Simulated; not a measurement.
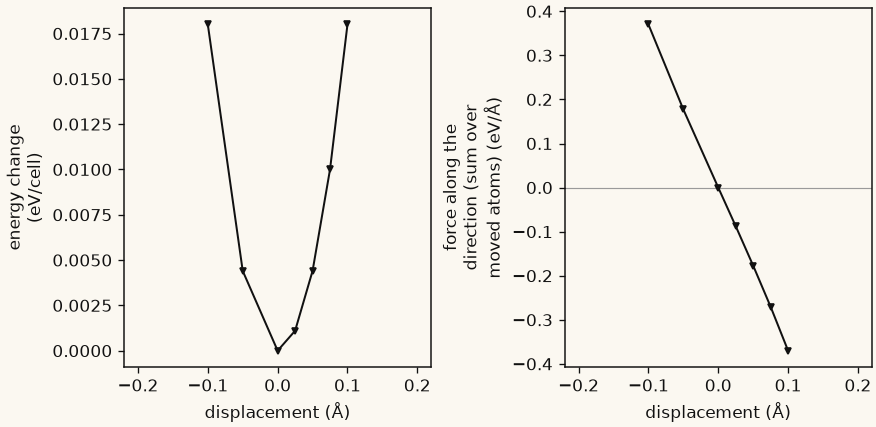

The picture above shows the energy change and force along the direction (sum over moved atoms) against displacement for TaRu, space group Pm-3m (No. 221).

Starting cell:
```yaml
crystal:
  lattice:
    - [3.18700, 0.00000, 0.00000]
    - [0.00000, 3.18700, 0.00000]
    - [0.00000, 0.00000, 3.18700]
  atoms:
    - { symbol: Ta, position: [0.50000, 0.50000, 0.50000] }
    - { symbol: Ru, position: [0.00000, 0.00000, 0.00000] }
```

Computed with an electronic-structure code: all atoms of one element of a crystal moved along a line, all else fixed, by plane-wave density functional theory with PAW datasets, free energies less that of the undisturbed cell; scalar-relativistic. Level: PBEsol, no spin polarisation.

| setting | value |
| --- | --- |
| wave cutoff | 420 eV |
| k mesh | 16×16×16 |
| occupations | Gaussian |
| smearing width | 0.15 eV |
| k shift | (0, 0, 0) (mesh steps) |
| start | as given |
| moved element | Ta |
| direction | (−0.5774, −0.5774, −0.5774) (Cartesian unit vector) |

The points at displacement −0.15, −0.05, 0.1 and 0.2 follow from computed ones by symmetry.

The points at displacement −0.200 Å, −0.150 Å, 0.125 Å, 0.150 Å, 0.175 Å and 0.200 Å are left out of the plot. What values does the calculation give there?

```csv
displacement (Å),energy change (eV/cell),force along the direction (sum over moved atoms) (eV/Å)
-0.200,0.0789,0.88
-0.150,0.0421,0.60
0.125,0.0286,-0.48
0.150,0.0421,-0.60
0.175,0.0587,-0.73
0.200,0.0789,-0.88
```

Limits of the calculation: reference crystal is not relaxed.

Time and hardware: 9 of the runs behind this (PBEsol single point; inputs of 2 atoms) took 6.8 to 32 s of wall time each (median 23 s), on one thread of Arm Neoverse V1 or Intel Xeon Platinum 8259CL (Skylake/Cascade Lake). Launch command: `dft run input.yaml --threads 1 --pin off --max-ram 2560MiB --backend cpu --events-out ev --progress --plain --runs-dir out`. The hosts were shared with other jobs. The program was a development build.
